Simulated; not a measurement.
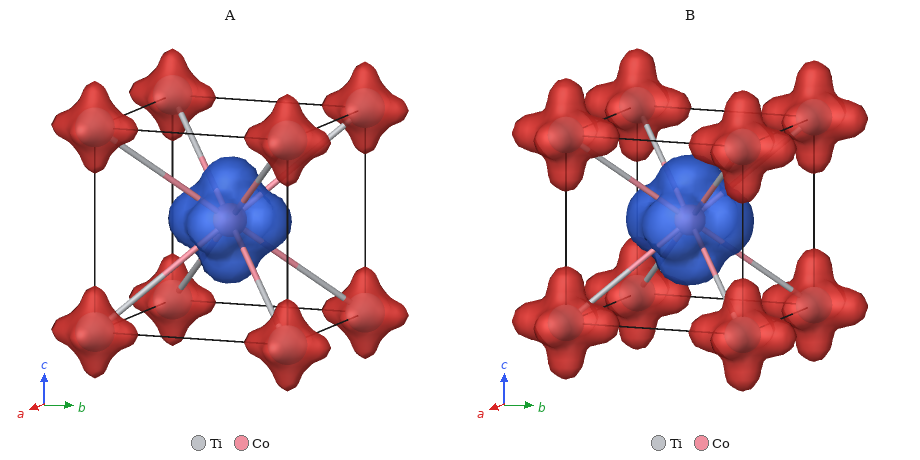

The picture shows: TiCo. Spin density of two self-consistent states of the same cell, at +0.03 (blue) and −0.03 e/Å³ (red).

Space group Pm-3m; a cell that goes back to a database of computed crystals (as listed there, or changed since), not necessarily the ambient phase; computed pressure about −2 GPa in this cell; spin-polarised.

These are results of DFT, PBE, PAW with the program's default frozen-core files, scalar-relativistic, not measurements.

```yaml
crystal:
  lattice:
    - [2.98611, 0.00000, 0.00000]
    - [0.00000, 2.98611, 0.00000]
    - [0.00000, 0.00000, 2.98611]
  atoms:
    - { symbol: Ti, position: [0.00000, 0.00000, 0.00000] }
    - { symbol: Co, position: [0.50000, 0.50000, 0.50000] }
```

Describe the two states. Which lies lower in energy?

State A: parallel moments on the main sites in this solution; Co: +0.3 μB in one cell of 2 atoms, with smaller moments on Ti (up to −0.07 μB). State B: parallel moments on the main sites in this solution; Co: +0.8 μB in one cell of 2 atoms, with smaller moments on Ti (up to −0.12 μB). State B lies lower by 15 meV per atom.

Of two timed runs behind this (inputs of 2 atoms), the shorter took 8.7 s of wall time and the longer 9.4 s, on one thread of Arm Neoverse V1. Launch command: `dft run input.yaml --threads 1 --pin off --max-ram 3072MiB --backend cpu --events-out ev --progress --plain --runs-dir out`. The hosts were shared, and the program was a development build.
